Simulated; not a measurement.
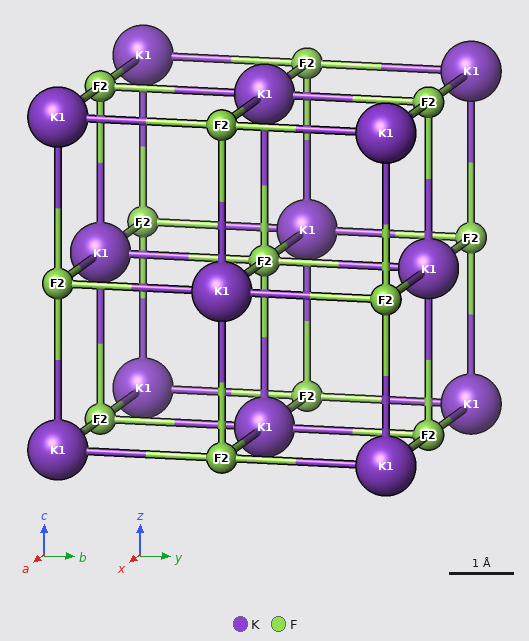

Energy scan for crystalline KF (Fm-3m), in which the cell is strained equally along x and y and separately along z, with the atoms kept at their fractional coordinates. x, y and z are the Cartesian axes of the input. The picture shows the reference cell. Style: ball-and-stick. Shown: the conventional cell (4 times the calculation's cell), slightly off an axis. Lengths and directions refer to the drawn axes.

The calculation used DFT PBE, scalar-relativistic, plane waves, PAW. (plane-wave cutoff 420 eV; k-point mesh 8 × 8 × 8; occupations gaussian; smearing width 0.05 eV; no spin polarisation). Energies (free energies at the smearing named) are counted from the cell as listed in its source, which wasn't relaxed.

```
K F
1.0
     0.00000    2.67350    2.67350
     2.67350    0.00000    2.67350
     2.67350    2.67350    0.00000
K F
1 1
Cartesian
  0.0000 0.0000 0.0000
  2.6735 2.6735 2.6735
```

Q: What energies does the calculation give on a grid with rows −0.050, −0.025, 0.000, 0.025, 0.050 and columns −0.050, −0.025, 0.000, 0.025, 0.050 (strain along x and y; strain along z)?

A: Rows: strain along x and y; columns: strain along z; values in meV/atom.

```
        −0.050  −0.025  0.000  0.025  0.050
−0.050    79.5    59.8   48.2   42.3   40.6
−0.025    41.5    24.4   15.2   11.5   11.9
 0.000    21.5     7.0    0.0   −1.4    1.0
 0.025    14.9     2.8   −1.9   −1.3    3.2
 0.050    18.0     8.3    5.8    8.5   15.0
```

In pairs of (strain along x and y; strain along z): the lowest computed point lies at (0.025, 0.000) (−1.9 meV/atom), the highest at (−0.050, −0.050) (79.5 meV/atom). The valley is tilted: raising the in-plane strain is made harder by raising the strain along z. Over the ranges scanned the energy rises more along the first axis, the in-plane strain. The pressure runs from −2.4 GPa at (0.050, 0.050) to 9.1 GPa at (−0.050, −0.050).

Time and hardware: 25 of the runs behind this (PBE single point; inputs of 2 atoms) took 1 to 2.1 s of wall time each (median 1.6 s), on one thread of Arm Neoverse V1. Launch command: `dft run input.yaml --threads 1 --pin off --max-ram 2560MiB --backend cpu --events-out ev --progress --plain --runs-dir out`. The hosts were shared, and the program was a development build.
